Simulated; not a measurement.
System: Al, space group Fm-3m (No. 225).

Input file:
```
crystal:
  lattice:
    - [0.0, 2.008231391, 2.008231391]
    - [2.008231391, 0.0, 2.008231391]
    - [2.008231391, 2.008231391, 0.0]
  atoms:
    - { symbol: Al, position: [0.0, 0.0, 0.0] }
basis:
  ecutwfc: 420
kpoints:
  mp_grid: { grid: [20, 20, 20] }
hamiltonian:
  xc: pbesol
scf:
  occupations: { method: fermi_dirac, width: 0.15 }
output:
  eigenvalues: true
phonons:
  method: dfpt
  eigenvectors: true
  qmesh: [2, 2, 2]
  temperatures: { t_max: 1000, t_step: 100 }
  qpath:
    path:
      - [[0.0, 0.0, 0.0], [0.5, 0.0, 0.5], [0.625, 0.25, 0.625]]
      - [[0.375, 0.375, 0.75], [0.0, 0.0, 0.0], [0.5, 0.5, 0.5], [0.5, 0.25, 0.75], [0.5, 0.0, 0.5]]
    npoints: 8
```

Command:
```bash
dft run input.yaml --threads 1 --pin off --max-ram 3072MiB --backend cpu --events-out ev --progress --plain --runs-dir out
```

How it was computed, with an electronic-structure code: harmonic phonon frequencies at the irreducible points of a q mesh with atoms at rest in the given cell, q in fractions of the reciprocal cell vectors, no long-range term at q = 0, imaginary frequencies are negative, the first points where there are many; plane waves with PAW datasets. Level: PBEsol, no spin polarisation.

- wave cutoff: 420 eV
- k mesh: 20×20×20
- occupations: Fermi–Dirac
- smearing width: 0.15 eV
- pressure: 0 GPa
- phonon method: linear response
- q mesh: 2×2×2

Describe the result: the phonon frequencies at several wave vectors (in fractions of the reciprocal vectors of the given cell).

No frequency is imaginary, so the structure is stable to these displacements at the wave vectors computed. The highest mode among the wave vectors computed lies at 327.3 cm⁻¹, at (0 0 −0.5).

```tsv
at	frequency (cm⁻¹)
(0 0 0)	0.0
(0 0 0)	0.0
(0 0 0)	0.0
(0 0 -0.5)	143.0
(0 0 -0.5)	143.0
(0 0 -0.5)	327.3
(0 -0.5 -0.5)	200.2
(0 -0.5 -0.5)	200.2
(0 -0.5 -0.5)	324.6
```

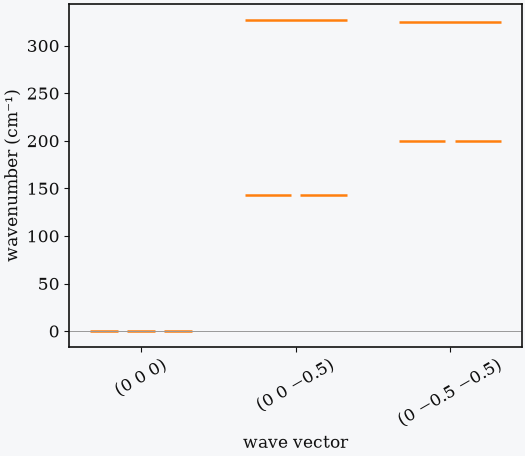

Imaginary frequencies are drawn as negative.

Keep in mind: levels loosely converged; metal sensitive to the k mesh.

Run time: the PBEsol phonon run behind this took 38 s on one thread of Intel Xeon Platinum 8175M (Skylake/Cascade Lake), with a peak memory of 0.76 GiB. The host was shared, so the time is rough. The program was a development build.
